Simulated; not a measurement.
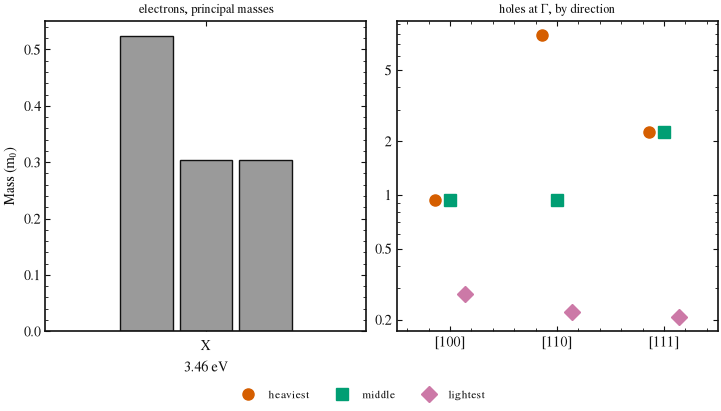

Effective masses at the band extrema of rocksalt MgS, space group Fm-3m, 2 atoms in the primitive cell, in a cell relaxed beforehand (cubic a = 5.203 Å), in units of the free-electron mass, from finite differences of the levels. Left, the three principal masses of each conduction valley, with its energy above the valence top; right, the masses of the bands that meet at the valence top.

r2SCAN, built-in PAW set, no spin polarisation, no spin-orbit coupling, 8×8×8 k mesh, 500 eV cutoff.

What are the masses of the lowest valley?

Answer. It lies at X, 3.46 eV above the valence top, with one mass of 0.524 and two of 0.303. Its 3 equivalent valleys give a density-of-states mass N^(2/3) (m1 m2 m3)^(1/3) = 0.757, and averaged over them a conductivity mass 3/(1/m1 + 1/m2 + 1/m3) = 0.353.

How do the hole masses depend on direction?

Answer. Along [100] 0.934, 0.934 and 0.279; along [110] 7.82, 0.933 and 0.221; along [111] 2.26, 2.26 and 0.206.

The PAW data sets were made with another functional. LDA, GGA and most meta-GGA functionals understate gaps. Without spin-orbit coupling the bands that meet at the top aren't the heavy and light holes of experiment. An understated gap makes light masses too light.

Run time: the run behind this (2 atoms in its input) needed 1.5 s of wall time on one thread of Intel Xeon 6975P-C (Granite Rapids), with a peak memory of 0.35 GiB. Launch command: `dft run input.yaml --threads 1 --pin off --max-ram 3072MiB --backend cpu --events-out ev --progress --plain --runs-dir out`. The host was shared, so the time is rough. The program was a development build.
